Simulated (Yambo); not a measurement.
System: zincblende AlAs, space group F-43m, 2 atoms in the primitive cell; cubic a = 5.661 Å. Starting point: PBE, PseudoDojo 0.4 SR PBE stringent, no spin polarisation, no spin-orbit coupling, 4×4×4 k mesh, 1415 eV cutoff, fixed occupations (Yambo 5.3.0). Many-body step: HF with cutoff of exchange and Vxc 104 Ry.

In PBE the smallest gap over these k points is 1.44 eV, with direct gaps of 2.05 eV at Γ, 2.97 eV at L and 3.61 eV at X.

### What does HF give?

Over the k points that were corrected, the smallest gap goes from 1.44 eV in PBE (Γ to X) to 6.91 eV in HF (Γ to X), a change of +5.47 eV (+380 %). Counted from the valence top, the lowest empty level moves by +5.97 eV at Γ, +5.82 eV at L and +5.47 eV at X; over the 8 points that were corrected the shifts run from +5.47 to +6.10 eV: a spread of 0.63 eV on a mean of 5.87 eV, so one scissor shift doesn't describe this level. The top filled level also moves against the valence top, by −0.91 eV at X. Down to 2.8 eV under the top, the filled levels drop by about 0.35 eV more for each eV of depth, so the valence band is stretched by about 35 %.

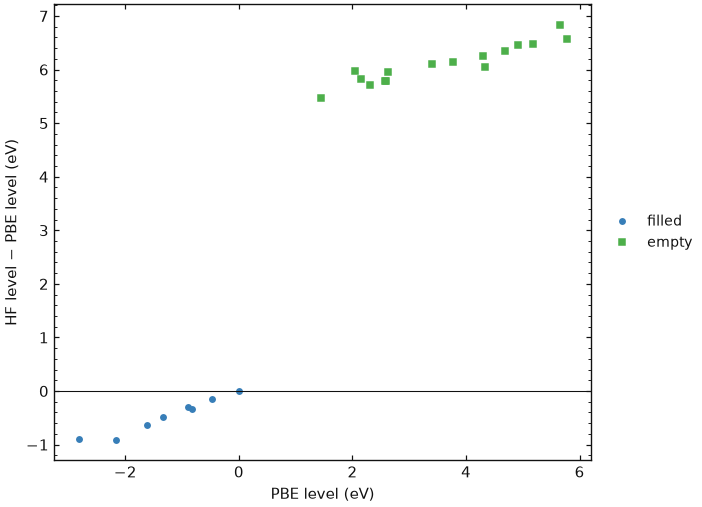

Change of each level from PBE to HF against its PBE energy, both sets counted from their own valence top.

| k point | PBE direct gap (eV) | HF direct gap (eV) |
| --- | --- | --- |
| Γ | 2.05 | 8.02 |
| L | 2.97 | 9.13 |
| X | 3.61 | 9.99 |

Hartree-Fock has no screening and overstates gaps by far. The k mesh is coarse (spacing up to 0.48 Å⁻¹), so the values aren't converged. Spin-orbit coupling is left out, which matters for As.

The Yambo run behind this (2 atoms in its input) took 23 s of wall time on one thread of Intel Xeon Platinum 8259CL (Skylake/Cascade Lake). The host was shared with other jobs, which can slow a run. The ground-state run before it isn't counted.
